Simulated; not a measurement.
## Run report: C41O, single-point calculation (part 1 of 2)

The run: single-point calculation of C41O (slab, 42 atoms in the cell). Method and program: DFT PBE+D3(BJ), scalar-relativistic, plane waves, PAW, PAW set soft_1, no spin polarisation.

The structure derives from an entry of the Crystallography Open Database. Figures and captions count atoms from 1; the log counts them from 0 in places.

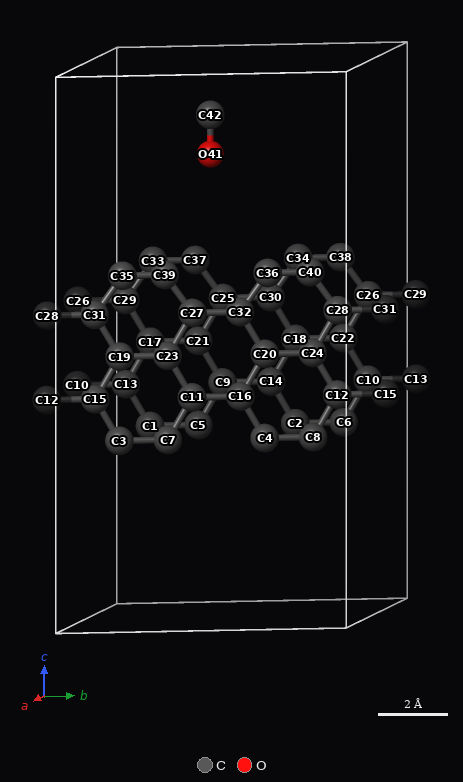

Fig. 1: The input geometry (ball-and-stick view of the cell of the calculation, with the vacuum cut short, seen slightly off an axis; neighbours outside the cell are drawn fainter; atoms are numbered from 1 in the order of the input). An atom can appear more than once, as a periodic image.

### Summary

| quantity | value |
| --- | --- |
| outcome | converged |
| electrons treated | 170 |
| free energy | −10820.0729 eV |
| vacuum level above the Fermi level, top face | 5.65 eV |
| vacuum level above the Fermi level, bottom face | 6.52 eV |
| Fermi energy | −2.555 eV |
| gap on the k-point mesh | 0.010 eV |
| vacuum level above the Fermi level (upper face) | 5.65 eV |
| largest force (length of the vector) | 6.718 eV/Å |
| hardware | 4 threads of Arm Neoverse V2, 24 GiB of memory available, shared host |
| wall time | 60 s (CPU time 3.9 min) |
| peak memory | 3.7 GiB |

### Remarks

Warnings of the run: the exchange-correlation potential is rough where the density is thin.

### The input
```yaml
crystal:
  lattice:
    - [7.294648438, 0.0, 0.0]
    - [-3.3317658956, 7.8620301879, 0.0]
    - [0.0, 0.0, 23.5809581752]
  atoms:
    - { symbol: C, position: [0.250089967, 0.1666966556, 0.1696283913] }
    - { symbol: C, position: [0.250089967, 0.6666966556, 0.1696283913] }
    - { symbol: C, position: [0.750089967, 0.1666966556, 0.1696283913] }
    - { symbol: C, position: [0.750089967, 0.6666966556, 0.1696283913] }
    - { symbol: C, position: [0.2499100331, 0.3333033444, 0.1696283913] }
    - { symbol: C, position: [0.2499100331, 0.8333033444, 0.1696283913] }
    - { symbol: C, position: [0.749910033, 0.3333033444, 0.1696283913] }
    - { symbol: C, position: [0.7499100331, 0.8333033444, 0.1696283913] }
    - { symbol: C, position: [0.250089967, 0.4166966557, 0.2218942371] }
    - { symbol: C, position: [0.250089967, 0.9166966557, 0.2218942371] }
    - { symbol: C, position: [0.750089967, 0.4166966557, 0.2218942371] }
    - { symbol: C, position: [0.750089967, 0.9166966557, 0.2218942371] }
    - { symbol: C, position: [0.2499100331, 0.0833033444, 0.2218942371] }
    - { symbol: C, position: [0.2499100331, 0.5833033444, 0.2218942371] }
    - { symbol: C, position: [0.7499100331, 0.0833033444, 0.2218942371] }
    - { symbol: C, position: [0.7499100331, 0.5833033444, 0.2218942371] }
    - { symbol: C, position: [0.2500106167, 0.167658483, 0.2741412246] }
    - { symbol: C, position: [0.2500106167, 0.667658483, 0.2741412246] }
    - { symbol: C, position: [0.7500106167, 0.167658483, 0.2741412246] }
    - { symbol: C, position: [0.7500106167, 0.667658483, 0.2741412246] }
    - { symbol: C, position: [0.2499893833, 0.332341517, 0.2741412246] }
    - { symbol: C, position: [0.2499893833, 0.832341517, 0.2741412246] }
    - { symbol: C, position: [0.7499893833, 0.332341517, 0.2741412246] }
    - { symbol: C, position: [0.7499893833, 0.832341517, 0.2741412246] }
    - { symbol: C, position: [0.2500643134, 0.4183240205, 0.326619241] }
    - { symbol: C, position: [0.2500643134, 0.9183240205, 0.326619241] }
    - { symbol: C, position: [0.7500643134, 0.4183240205, 0.326619241] }
    - { symbol: C, position: [0.7500643134, 0.9183240205, 0.326619241] }
    - { symbol: C, position: [0.2499356866, 0.0816759795, 0.326619241] }
    - { symbol: C, position: [0.2499356866, 0.5816759795, 0.326619241] }
    - { symbol: C, position: [0.7499356866, 0.0816759795, 0.326619241] }
    - { symbol: C, position: [0.7499356866, 0.5816759795, 0.326619241] }
    - { symbol: C, position: [0.2498811853, 0.1772167639, 0.3744953072] }
    - { symbol: C, position: [0.2498811853, 0.6772167639, 0.3744953072] }
    - { symbol: C, position: [0.7498811853, 0.1772167639, 0.3744953072] }
    - { symbol: C, position: [0.7498811853, 0.6772167639, 0.3744953072] }
    - { symbol: C, position: [0.2501188147, 0.3227832361, 0.3744953072] }
    - { symbol: C, position: [0.2501188147, 0.8227832361, 0.3744953072] }
    - { symbol: C, position: [0.7501188147, 0.3227832361, 0.3744953072] }
    - { symbol: C, position: [0.7501188147, 0.8227832361, 0.3744953072] }
    - { symbol: O, position: [0.4998811853, 0.4272167639, 0.51443873] }
    - { symbol: C, position: [0.4998811853, 0.4272167639, 0.5632068925] }
basis:
  ecutwfc: 420
kpoints:
  mp_grid: { grid: [4, 4, 1] }
hamiltonian:
  xc: pbe
  pseudopotentials: { kind: paw, paw: { folder: soft_1 } }
  dispersion: d3bj
scf:
  occupations: { method: gaussian, width: 0.05 }
output:
  forces: true
  eigenvalues: true
  write_density: true
  write_potential: true
  elf: true
  volumetric_format: npy
efield:
  axis: 3
  dipole_correction: true
  ramp_width: 0.04
```

Launch command:
```bash
dft run input.yaml --threads 4 --pin off --max-ram 12288MiB --backend cpu --events-out ev --progress --plain --runs-dir out
```

### The program's output
```
Engine: dft, aarch64-unknown-linux-gnu
Pseudopotentials: kind: paw
Pseudopotential: C, paw, valence charge 4, recommended cutoff 420 eV (normal), [file]
Pseudopotential: O, paw, valence charge 6, recommended cutoff 420 eV (normal), [file]
Functional definition: PBE
  parameter kappa = 0.804
  parameter beta = 0.06672455060314922
  exchange = pbe_x(kappa = kappa, mu = beta*pi^2/3)
  correlation = pbe_c(beta = beta)
Crystal: 42 atoms, lattice volume = 1352.386 Å³
Basis set: ecut = 420 eV, 26433 PW (Γ), exchange–correlation on 100×120×320 points (8 copies of the dense FFT grid, shifted against one another)
Bands: 127, of which v1, the nominal top of the filled ones, is band 85 counted from 1 (84 counted from 0)
Symmetry: 1 space group operations
Space group: P1 (ITA 1), of the structure as read, at distance tolerance 1.1e-4 Å
k-points: 10 of 16 (time reversal used)
Non-local potential: C, projectors of the file, l = 0: 2, l = 1: 2, l = 2: 1
Non-local potential: O, projectors of the file, l = 0: 2, l = 1: 2, l = 2: 1
PAW form: soft (Blöchl's): semilocal exchange-correlation on the pseudo side does not see the compensation charge
PAW one-centre angular grid: C, 110 points (default); XC on 64 Gauss nodes
PAW one-centre angular grid: O, 110 points (default); XC on 64 Gauss nodes
Initial wavefunctions: pseudopotential atomic-orbital guess
Functional: x = pbe(κ = 0.804, μ = 0.2195149727645171), c = pbe(β = 0.06672455060314922)
SCF iter   1: F=—  HF=-10844.454892 eV  |F-HF|=—  |Δ(HF+E_count)|=         —  Δρ=6.94e-2  dr2=6.22e1  ethr=3.10e-3  p=-0.000 e·Å  D=-5.65e-7 V/Å  ΔV_dip=0.00 eV  dr2_dipole=6.34e-2  V_vac-E_F(+/−)=8.34/8.34 eV  ⟨swp⟩=7.0  Hψ=6319  notcnv=0  defer=147
efield: sawtooth ramp at fractional position 0.8464 (placed from the atoms, in the widest stretch of the axis that holds none; the zero of the levels goes with the place), width 0.0400; the density the first Hamiltonian is built on has a dipole p = -0.000 e·Å; the dipole correction subtracts the counter field D = -5.65e-7 V/Å, which shifts the + side's vacuum level by +0.00 eV against the − side's; the planar-averaged density in the ramp window peaks in size at 6.9e-7 e/Å³
preconditioner: auto → LDOS  [insulator: Δε(μ)=0.049 eV  Ē_g=14.016 eV  σ=0.050 eV  W_gap=0.51  n_scr=168 (ndim 8)  ℏωp=13.1 eV  f_vac=0.617  D(μ)=6.16/eV (n_scr^D=12)  ε∞_Penn≈1.9  β→1.0]
SCF iter   2: F=—  HF=-10828.749349 eV  |F-HF|=—  |Δ(HF+E_count)|=    1.57e1  Δρ=4.38e-2  dr2=2.86e1  ethr=3.10e-3  p=1.071 e·Å  D=1.43e-1 V/Å  ΔV_dip=-3.38 eV  dr2_dipole=5.63e-1  V_vac-E_F(+/−)=3.20/6.58 eV  ⟨swp⟩=4.0  Hψ=3434  notcnv=0  defer=348
SCF iter   3: F=—  HF=-10824.548169 eV  |F-HF|=—  |Δ(HF+E_count)|=    4.20e0  Δρ=3.59e-2  dr2=1.73e1  ethr=3.10e-3  p=-0.060 e·Å  D=-8.06e-3 V/Å  ΔV_dip=0.19 eV  dr2_dipole=7.76e-3  V_vac-E_F(+/−)=7.00/6.81 eV  ⟨swp⟩=4.0  Hψ=3786  notcnv=0  defer=338
SCF iter   4: F=—  HF=-10820.201692 eV  |F-HF|=—  |Δ(HF+E_count)|=    4.35e0  Δρ=5.88e-3  dr2=7.13e-1  ethr=3.10e-3  p=0.256 e·Å  D=3.43e-2 V/Å  ΔV_dip=-0.81 eV  dr2_dipole=9.01e-3  V_vac-E_F(+/−)=6.00/6.80 eV  ⟨swp⟩=3.0  Hψ=2673  notcnv=0  defer=338
SCF iter   5: F=—  HF=-10820.076731 eV  |F-HF|=—  |Δ(HF+E_count)|=   1.25e-1  Δρ=1.20e-3  dr2=3.84e-2  ethr=4.19e-4  p=0.341 e·Å  D=4.56e-2 V/Å  ΔV_dip=-1.08 eV  dr2_dipole=7.27e-3  V_vac-E_F(+/−)=5.59/6.67 eV  ⟨swp⟩=2.0  Hψ=2402  notcnv=0  defer=338
SCF iter   6: F=—  HF=-10820.074022 eV  |F-HF|=—  |Δ(HF+E_count)|=   2.71e-3  Δρ=5.41e-4  dr2=1.05e-2  ethr=2.26e-5  p=0.315 e·Å  D=4.21e-2 V/Å  ΔV_dip=-0.99 eV  dr2_dipole=2.75e-3  V_vac-E_F(+/−)=5.59/6.59 eV  ⟨swp⟩=2.0  Hψ=1565  notcnv=0  defer=338
SCF iter   7: F=—  HF=-10820.073006 eV  |F-HF|=—  |Δ(HF+E_count)|=   1.02e-3  Δρ=2.39e-4  dr2=2.58e-3  ethr=6.16e-6  p=0.293 e·Å  D=3.92e-2 V/Å  ΔV_dip=-0.92 eV  dr2_dipole=7.74e-4  V_vac-E_F(+/−)=5.63/6.55 eV  ⟨swp⟩=2.0  Hψ=1777  notcnv=0  defer=338
SCF iter   8: F=—  HF=-10820.072798 eV  |F-HF|=—  |Δ(HF+E_count)|=   2.08e-4  Δρ=8.11e-5  dr2=3.95e-4  ethr=1.52e-6  p=0.281 e·Å  D=3.77e-2 V/Å  ΔV_dip=-0.89 eV  dr2_dipole=1.33e-4  V_vac-E_F(+/−)=5.64/6.53 eV  ⟨swp⟩=2.0  Hψ=1425  notcnv=0  defer=338
SCF iter   9: F=—  HF=-10820.072793 eV  |F-HF|=—  |Δ(HF+E_count)|=   5.68e-6  Δρ=3.89e-5  dr2=6.78e-5  ethr=2.32e-7  p=0.276 e·Å  D=3.69e-2 V/Å  ΔV_dip=-0.87 eV  dr2_dipole=9.76e-6  V_vac-E_F(+/−)=5.65/6.52 eV  ⟨swp⟩=2.0  Hψ=1531  notcnv=0  defer=338
SCF iter  10: F=—  HF=-10820.072918 eV  |F-HF|=—  |Δ(HF+E_count)|=   1.25e-4  Δρ=1.58e-5  dr2=7.74e-6  ethr=3.99e-8  p=0.276 e·Å  D=3.69e-2 V/Å  ΔV_dip=-0.87 eV  dr2_dipole=8.66e-7  V_vac-E_F(+/−)=5.65/6.52 eV  ⟨swp⟩=2.0  Hψ=1471  notcnv=0  defer=338
SCF iter  11: F=—  HF=-10820.072920 eV  |F-HF|=—  |Δ(HF+E_count)|=   2.20e-6  Δρ=2.78e-6  dr2=1.86e-7  ethr=4.55e-9  p=0.276 e·Å  D=3.69e-2 V/Å  ΔV_dip=-0.87 eV  dr2_dipole=1.69e-8  V_vac-E_F(+/−)=5.65/6.52 eV  ⟨swp⟩=2.0  Hψ=1784  notcnv=0  defer=338
SCF iter  12: F=-10820.072920 eV  HF=-10820.072920 eV  |F-HF|=4.80e-8  |Δ(HF+E_count)|=   2.57e-7  Δρ=1.28e-6  dr2=4.45e-8  ethr=5.88e-11  p=0.276 e·Å  D=3.69e-2 V/Å  ΔV_dip=-0.87 eV  dr2_dipole=2.80e-9  V_vac-E_F(+/−)=5.65/6.52 eV  ⟨swp⟩=36.0  Hψ=15215  notcnv=0
SCF 1 converged in 12 iterations: F = -10820.072920 eV  dr2 = 4.45e-8
  greatest PAW one-centre occupation: 0.892 electrons in one spin orbital (limit 2), on the O atom at site 40 (counted from 0), in its partial waves of l = 0
```

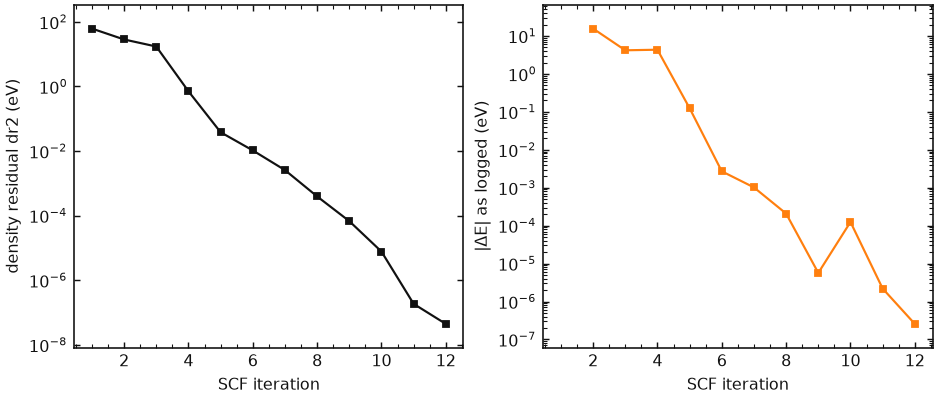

Fig. 2: Convergence of the self-consistent field: density residual dr2 and size of the energy change against the SCF iteration. The residual falls at every step.

```
WARN: The output density's exchange-correlation potential varies sharply where the density is thin. Do not read a vacuum level from v_tot or v_xc, or from such a field of the output density. On a cell that repeats whose density bears no net charge and no dipole along the vacuum's axis use v_es (v_loc + v_h of the components); under efield.dipole_correction with no amplitude use v_es + v_field, which holds any external_charges[].barrier, or the levels of the report's work_function block, which leave it out; under a non-zero efield.amplitude the vacuum is tilted and has no level; on a cell that repeats and bears such a dipole with no correction it is tilted too, and efield.dipole_correction with no amplitude gives each side of its ramp a level where efield: is served; in a cell that repeats whose density bears a net charge (total_charge, or a fill off its count) it is curved and has none; of a slab under crystal.periodic whose density bears no net charge use v_es, which has a level on each side, short of where the two are joined; of another it falls or rises all the way out and has none; of a slab beside external_charges read slab_vacuum_level instead, which it has where they leave it neutral. The grid or the basis barely resolves most such structure, and the values can differ between equally converged runs; as a rule a tighter scf.convergence.dr2_threshold does not remove it. Where the density itself ripples (under the LDA too) a higher basis.ecutwfc lessens it. The files hold the spikes' plane waves up to the density's cutoff. Files: v_tot_of_output_density and the like, and their columns of v_z.tsv (output.write_potential); v_xc_of_output_density and the like, and their columns of v_comp_z.tsv (output.write_potential_components). Measured: with its Gaussian average of σ = 0.25 Å subtracted twice, the exchange-correlation potential is over 0.1 eV at 986 of the grid points where the equally averaged density (valence and model cores) is under 1e-3 e/Å³, and 0.709 eV at the most among them, at an averaged density of 9.4e-4 e/Å³. The input density's (outcome.potential() and, of a run that writes arrays, v_tot and v_xc) is over 0.1 eV, so measured, at 986 points of its own thin density, 0.709 eV at the most. See output.write_potential in the manual, Limitations
SCF converged after 12 iterations
Free energy (F): -10820.072920 eV
Harris-Foulkes:  -10820.072920 eV  (|F-HF|=4.80e-8)
Internal energy: -10820.057077 eV  (E = F + TS)
E sigma→0 (E₀):  -10820.064999 eV
Entropy (-TS):   -0.015843 eV (-0.377 meV/atom)
Fermi energy:    -2.555351 eV
Dipole field:    D = 0.036841 V/Å  (p = 0.275344 e·Å, saw-weighted, corrected)
Work function:   Φ+ = 5.6480 eV   Φ− = 6.5168 eV
Levels:          The Fermi level and band energies are counted from a zero that moves with the ramp; work functions are not
--- Per-component energies (eV) ---
  E_band       = -1815.697765
  E_kinetic    = 3712.895706
  E_local      = -92356.774197  (includes V_loc(G=0)·N_el)
  E_nonlocal   = 1025.878509
  E_hartree    = 44280.532606
  E_xc         = -1958.775157
  E_vxc        = -2410.510241  (∫ρ·V_xc dr)
  E_paw        = -4262.471059  (= ΣΔE_a)
  E_vpaw       = -359.754222  (= ΣTr[D̂ρ^β])
  E_aug_tail   = 0.001445  (compensation charges beyond the density's cutoff)
  E_efield     = 0.005072  (sawtooth field / dipole correction)
  E_vefield    = 11.490440  (∫n·V_field dr)
  E_ewald      = 38743.384253
  E_disp       = -4.734255  (pairwise vdW)
  E_smearing   = -0.015843  (= −TS)
  E_closure    = -0.000000  (closes the sum)
  Σ components = -10820.072920   (vs F -10820.072920, Δ=0.00e0)
```
